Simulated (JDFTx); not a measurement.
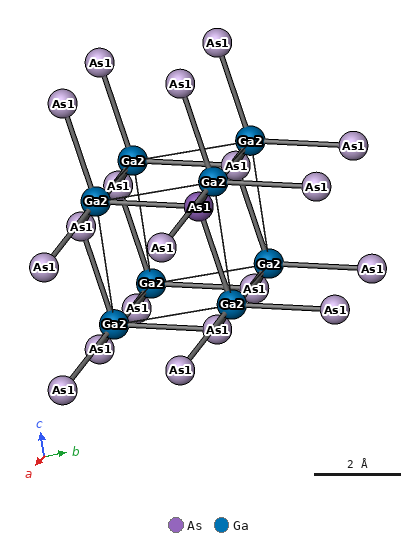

**Figure 1.** The structure (ball-and-stick view of the cell of the calculation, seen slightly off an axis; neighbours outside the cell are drawn fainter; atoms are numbered from 1 in the order of the input). Near neighbours in the crystal (not all of them lie inside the picture): As has 4 Ga at 2.37 to 2.49 Å; Ga has 4 As at 2.37 to 2.49 Å.

**Converge calculation of GaAs**

System: GaAs (2 atoms in the cell).
Method: Kohn-Sham DFT of a periodic cell, PBE, PseudoDojo-SR-PBE-0.5-standard, no spin polarisation (JDFTx 1.7.0 (patched build)).

The structure derives from an entry of the Crystallography Open Database.

Log:
```
*************** JDFTx 1.7.0 (patched build) ***************

Input parsed successfully to the following command list (including defaults):
[... the input with its defaults ...]

---------- Setting up symmetries ----------

Found 48 point-group symmetries of the bravais lattice
Found 1 space-group symmetries with basis
Applied RMS atom displacement 0 bohrs to make symmetries exact.

---------- Initializing the Grid ----------
R =
[            0      5.34197      5.34197  ]
[      5.34197            0      5.34197  ]
[      5.34197      5.34197            0  ]
unit cell volume = 304.884
G =
[  -0.588096   0.588096   0.588096  ]
[   0.588096  -0.588096   0.588096  ]
[   0.588096   0.588096  -0.588096  ]
Minimum fftbox size, Smin = [  64  64  64  ]
Chosen fftbox size, S = [  64  64  64  ]

---------- Initializing tighter grid for wavefunction operations ----------
R =
[            0      5.34197      5.34197  ]
[      5.34197            0      5.34197  ]
[      5.34197      5.34197            0  ]
unit cell volume = 304.884
G =
[  -0.588096   0.588096   0.588096  ]
[   0.588096  -0.588096   0.588096  ]
[   0.588096   0.588096  -0.588096  ]
Minimum fftbox size, Smin = [  48  48  48  ]
Chosen fftbox size, S = [  48  48  48  ]

---------- Exchange Correlation functional ----------
Initalized PBE GGA exchange.
Initalized PBE GGA correlation.

---------- Setting up pseudopotentials ----------
Width of ionic core gaussian charges (only for fluid interactions / plotting) set to 0

Reading pseudopotential file 'pseudo/As.upf':
  'As' pseudopotential, 'PBE' functional
  Generated using ONCVPSP code by D. R. Hamann
  15 valence electrons, 3 orbitals, 6 projectors, 1001 radial grid points, with lMax = 2
    3D    l: 2   occupation: 10.0   eigenvalue: -1.493697
    4S    l: 0   occupation:  2.0   eigenvalue: -0.532653
    4P    l: 1   occupation:  3.0   eigenvalue: -0.190913
  Core radius for overlap checks: 1.74 bohrs.

Reading pseudopotential file 'pseudo/Ga.upf':
  'Ga' pseudopotential, 'PBE' functional
  Generated using ONCVPSP code by D. R. Hamann
  13 valence electrons, 3 orbitals, 6 projectors, 1001 radial grid points, with lMax = 2
    3D    l: 2   occupation: 10.0   eigenvalue: -0.703915
    4S    l: 0   occupation:  2.0   eigenvalue: -0.328859
    4P    l: 1   occupation:  1.0   eigenvalue: -0.094784
  Core radius for overlap checks: 1.84 bohrs.

Initialized 2 species with 2 total atoms.

Folded 1 k-points by 4x4x4 to 64 k-points.

---------- Setting up k-points, bands, fillings ----------
Adding inversion symmetry to k-mesh for non-inversion-symmetric unit cell.
Reduced to 36 k-points under symmetry.
Computing the number of bands and number of electrons
Calculating initial fillings.
nElectrons:  28.000000   nBands: 20   nStates: 36

----- Setting up reduced wavefunction bases (one per k-point) -----
average nbasis = 3963.547 , ideal nbasis = 3963.719

---------- Setting up ewald sum ----------
Optimum gaussian width for ewald sums = 2.426231 bohr.
Real space sum over 1331 unit cells with max indices [  5  5  5  ]
Reciprocal space sum over 2197 terms with max indices [  6  6  6  ]

---------- Allocating electronic variables ----------
Initializing wave functions:  linear combination of atomic orbitals
Note: number of bands (20) exceeds available atomic orbitals (18)
As pseudo-atom occupations:   s ( 2 )  p ( 3 )  d ( 10 )
Ga pseudo-atom occupations:   s ( 2 )  p ( 1 )  d ( 10 )
	FillingsUpdate:  mu: +0.350806550  nElectrons: 28.000000
LCAOMinimize: Iter:   0  F: -163.0324667314075953  |grad|_K:  1.237e-03  alpha:  1.000e+00
	FillingsUpdate:  mu: +0.343301210  nElectrons: 28.000000
LCAOMinimize: Iter:   1  F: -163.0381941455296442  |grad|_K:  3.568e-05  alpha:  5.045e-01  linmin: -1.696e-01  cgtest:  5.281e-01
LCAOMinimize: Encountered beta<0, resetting CG.
	FillingsUpdate:  mu: +0.343246528  nElectrons: 28.000000
LCAOMinimize: Iter:   2  F: -163.0382010445662218  |grad|_K:  9.935e-06  alpha:  7.518e-01  linmin: -9.601e-04  cgtest:  1.342e-02
	FillingsUpdate:  mu: +0.343322232  nElectrons: 28.000000
LCAOMinimize: Iter:   3  F: -163.0382014909712041  |grad|_K:  1.281e-06  alpha:  6.267e-01  linmin: -1.688e-04  cgtest: -2.813e-02
	FillingsUpdate:  mu: +0.343321190  nElectrons: 28.000000
LCAOMinimize: Iter:   4  F: -163.0382015007735106  |grad|_K:  1.318e-07  alpha:  8.290e-01  linmin: -1.147e-04  cgtest: -2.014e-03
LCAOMinimize: Converged (|Delta F|<1.000000e-06 for 2 iters).

-------- Electronic minimization -----------
Will mix electronic density at each iteration.
	FillingsUpdate:  mu: +0.343321190  nElectrons: 28.000000
	FillingsUpdate:  mu: +0.330461277  nElectrons: 28.000000
SCF: Cycle:  0   F: -163.078975732705175   dF: -4.077e-02   |Residual|: 4.722e-02   |deigs|: 1.378e-01
	FillingsUpdate:  mu: +0.332459840  nElectrons: 28.000000
SCF: Cycle:  1   F: -163.080025867893994   dF: -1.050e-03   |Residual|: 2.687e-02   |deigs|: 5.322e-03
	FillingsUpdate:  mu: +0.336413200  nElectrons: 28.000000
SCF: Cycle:  2   F: -163.080210777197323   dF: -1.849e-04   |Residual|: 4.500e-03   |deigs|: 4.738e-03
	FillingsUpdate:  mu: +0.337090836  nElectrons: 28.000000
SCF: Cycle:  3   F: -163.080226598949451   dF: -1.582e-05   |Residual|: 2.014e-03   |deigs|: 1.319e-03
	FillingsUpdate:  mu: +0.337746931  nElectrons: 28.000000
SCF: Cycle:  4   F: -163.080229979354044   dF: -3.380e-06   |Residual|: 8.645e-04   |deigs|: 8.237e-04
	FillingsUpdate:  mu: +0.337685658  nElectrons: 28.000000
SCF: Cycle:  5   F: -163.080230459790101   dF: -4.804e-07   |Residual|: 3.015e-04   |deigs|: 1.407e-04
	FillingsUpdate:  mu: +0.337726600  nElectrons: 28.000000
SCF: Cycle:  6   F: -163.080230618285867   dF: -1.585e-07   |Residual|: 6.320e-05   |deigs|: 8.924e-05
	FillingsUpdate:  mu: +0.337729615  nElectrons: 28.000000
SCF: Cycle:  7   F: -163.080230652173668   dF: -3.389e-08   |Residual|: 2.820e-05   |deigs|: 7.644e-05
	FillingsUpdate:  mu: +0.337732417  nElectrons: 28.000000
SCF: Cycle:  8   F: -163.080230665159064   dF: -1.299e-08   |Residual|: 1.096e-05   |deigs|: 8.527e-05
	FillingsUpdate:  mu: +0.337732927  nElectrons: 28.000000
SCF: Cycle:  9   F: -163.080230669665781   dF: -4.507e-09   |Residual|: 5.364e-06   |deigs|: 7.620e-05
	FillingsUpdate:  mu: +0.337732681  nElectrons: 28.000000
SCF: Cycle: 10   F: -163.080230671464051   dF: -1.798e-09   |Residual|: 2.863e-06   |deigs|: 7.527e-05
	FillingsUpdate:  mu: +0.337732580  nElectrons: 28.000000
SCF: Cycle: 11   F: -163.080230672216572   dF: -7.525e-10   |Residual|: 1.155e-06   |deigs|: 9.408e-05
	FillingsUpdate:  mu: +0.337732535  nElectrons: 28.000000
SCF: Cycle: 12   F: -163.080230672574032   dF: -3.575e-10   |Residual|: 1.107e-06   |deigs|: 1.774e-04
SCF: Converged (|Delta E|<1.000000e-09 for 2 iters).

Setting wave functions to eigenvectors of Hamiltonian
Converging empty states (this may take a while):
EmptyStates: None of the convergence criteria satisfied.
|deigs|: 1.451e-03

# Stress tensor in Cartesian coordinates [Eh/a0^3]:
[ -0.000132183 -5.56122e-05 -4.06602e-05  ]
[ -5.56122e-05 -0.000132859 -4.66319e-05  ]
[ -4.06602e-05 -4.66319e-05 -0.000130972  ]

# Ionic positions in cartesian coordinates:
ion As   8.141699975400000   8.189745674199999   8.186925112899997 1
ion Ga   0.045064878300000   0.107742239200000   0.069611241000000 1

# Forces in Cartesian coordinates:
force As  -0.009503048315714  -0.008290414352485  -0.011305690287729 1
force Ga   0.009507405555447   0.008291394538299   0.011311910922598 1

# Energy components:
   Eewald =      -99.1432506142312491
       EH =       57.4328350351810286
     Eloc =     -144.5689662393127719
      Enl =      -90.4766690187038307
      Exc =      -44.7257991047092247
 Exc_core =       19.4766449765902792
       KE =      138.9249940203701499
-------------------------------------
     Etot =     -163.0802109448155761
       TS =        0.0000197277584510
-------------------------------------
        F =     -163.0802306725740323

IonicMinimize: Iter:   0  F: -163.080230672574032  |grad|_K:  9.781e-03
IonicMinimize: None of the convergence criteria satisfied after 0 iterations.

#--- Lowdin population analysis ---
# oxidation-state As -0.046
# oxidation-state Ga +0.084

Dumping 'run.eigStats' ...
	eMin: -0.967508 at state 0 ( [ +0.000000 +0.000000 +0.000000 ] spin 0 )
	HOMO: +0.331266 at state 0 ( [ +0.000000 +0.000000 +0.000000 ] spin 0 )
	mu  : +0.337732
	LUMO: +0.343679 at state 0 ( [ +0.000000 +0.000000 +0.000000 ] spin 0 )
	eMax: +0.810069 at state 33 ( [ +0.500000 +0.500000 +0.000000 ] spin 0 )
	HOMO-LUMO gap: +0.012413
	Optical gap  : +0.012413 at state 0 ( [ +0.000000 +0.000000 +0.000000 ] spin 0 )
WARNING: the last solve of the electrons (or of bands or displaced states from it) ended unconverged.
Done!
```

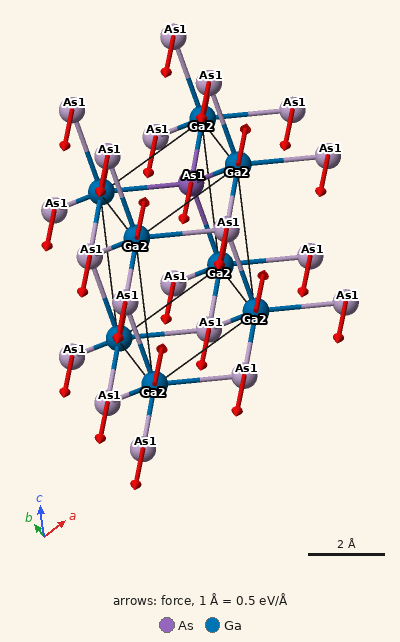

**Figure 2.** Forces on the atoms as red arrows (ball-and-stick view of the cell of the calculation, seen slightly off an axis; neighbours outside the cell are drawn fainter; atoms are numbered from 1 in the order of the input). The largest act on Ga2 (0.87 eV/Å); As1 (0.87 eV/Å). The geometry is not a stationary point of this energy.

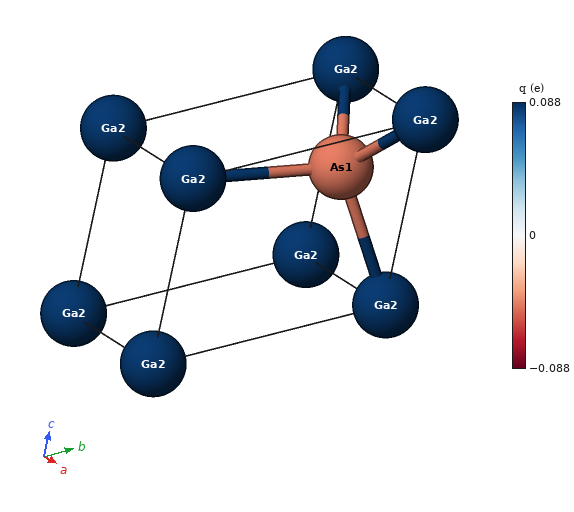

**Figure 3.** Löwdin charges, as the colour of each atom (ball-and-stick view of the cell of the calculation, seen slightly off an axis; atoms are numbered from 1 in the order of the input). By element: As −0.05 and Ga +0.08 e.

This output came from the following input.

Input:
```
lattice \
    0.0000000000     5.3419722954     5.3419722954 \
    5.3419722954     0.0000000000     5.3419722954 \
    5.3419722954     5.3419722954     0.0000000000
coords-type Cartesian
ion As     8.1416999754     8.1897456742     8.1869251129 1
ion Ga     0.0450648783     0.1077422392     0.0696112410 1

ion-species pseudo/As.upf
ion-species pseudo/Ga.upf
elec-cutoff 42 336
elec-ex-corr gga-PBE
kpoint-folding 4 4 4
elec-smearing Fermi 0.0018374661
elec-n-bands 20
electronic-SCF nIterations 100 energyDiffThreshold 1e-09
electronic-minimize nIterations 30 energyDiffThreshold 1e-7
converge-empty-states yes
forces-output-coords Cartesian

dump-name run.$VAR
dump End Ecomponents EigStats BandEigs Kpoints Forces Stress
```

Run as:
```bash
jdftx -c 1 -i GaAs.in -o GaAs.out
```

Summary:

```csv
quantity,value
outcome,converged
space group (tolerance 0.01 Å),P1 (1)
electrons treated,28
free energy,−4437.6391 eV
Fermi energy of the self-consistent step,9.190 eV
gap on the k-point mesh,0.34 eV
pressure,3.88 GPa
largest force (length of the vector),0.871 eV/Å
hardware,"1 thread of Intel Xeon (Sapphire Rapids), 16 GiB of memory available, shared host"
wall time,2 min
peak memory,0.18 GiB
```

Remarks:

Notes on the run: WARNING: the last solve of the electrons (or of bands or displaced states from it) ended unconverged. Points of doubt noted for this run: coarse mesh.
